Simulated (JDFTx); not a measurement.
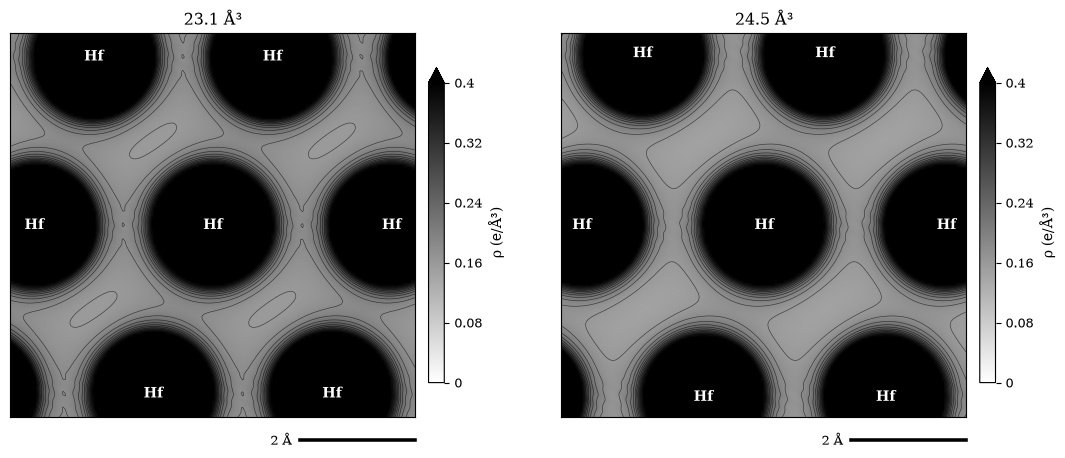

Hf. The valence electron density of cells scaled evenly to different volumes (given per atom above each panel), on the (11̄0) plane of each (indices in the axes of the cell below), at one length scale and on one colour scale.

These are results of Kohn-Sham DFT of a periodic cell, PBEsol, PseudoDojo-SR-PBEsol-0.4.1-standard in JDFTx 1.7.0 (patched build), not measurements.

The largest cell:

```
CELL_PARAMETERS angstrom
-1.82875 1.82875 1.82875
1.82875 -1.82875 1.82875
1.82875 1.82875 -1.82875
ATOMIC_POSITIONS crystal
Hf 0.00000 0.00000 0.00000
```

| volume (Å³/atom) | Hf–Hf contact in the plane (Å) | ρ at its midpoint (e/Å³) | pressure (GPa) | 
| --- | --- | --- | --- |
| 23.05 | 3.105 | 0.179 | −7.1 | 
| 23.99 | 3.147 | ? | ? | 
| 24.46 | 3.167 | 0.165 | −11.5 | 

> Estimate the missing row, and compare with the calculation.

Over the known rows ln ρ falls by 1.31 per Å of Hf–Hf distance (the line through the two), which gives 0.169 e/Å³ at 3.147 Å; the calculation gives 0.170 e/Å³. For the pressure, a straight line in volume between the neighbouring rows gives −10.0 GPa; the calculation gives −10.2.

Time and hardware: 3 timed runs behind this (PBEsol equation of state) needed 9.8 to 12 s of wall time each, on one thread of Intel Xeon 6975P-C (Granite Rapids). Launch command: `jdftx -c 1 -i Hf.in -o Hf.out`. The hosts were shared with other jobs, which can slow a run.
